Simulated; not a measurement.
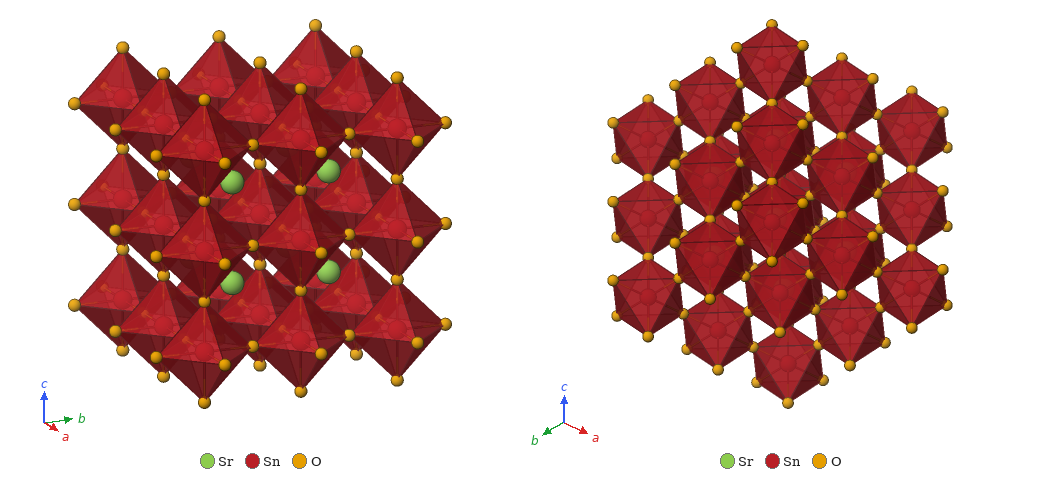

Polyhedra are drawn about Sn (bonds: O–Sn below 2.3 Å); other atoms are plain spheres. Two views of the same piece.

The compound is SrSnO₃ (space group Pm-3m, No. 221), taken as a calculation's input that goes back to an entry of the Crystallography Open Database (an earlier step may have relaxed or displaced it).

Sharing among the drawn polyhedra:

```tsv
site	polyhedron	corner-sharing neighbours	edge-sharing	face-sharing	bond (Å)
Sn	SnO6 octahedron	6	0	0	2.01
```

They form a three-dimensional framework of corner-sharing octahedra.

Run time: the LDA single point behind this (5 atoms in its input) needed 3.1 s of wall time on one thread (processor not recorded). The program was a development build.
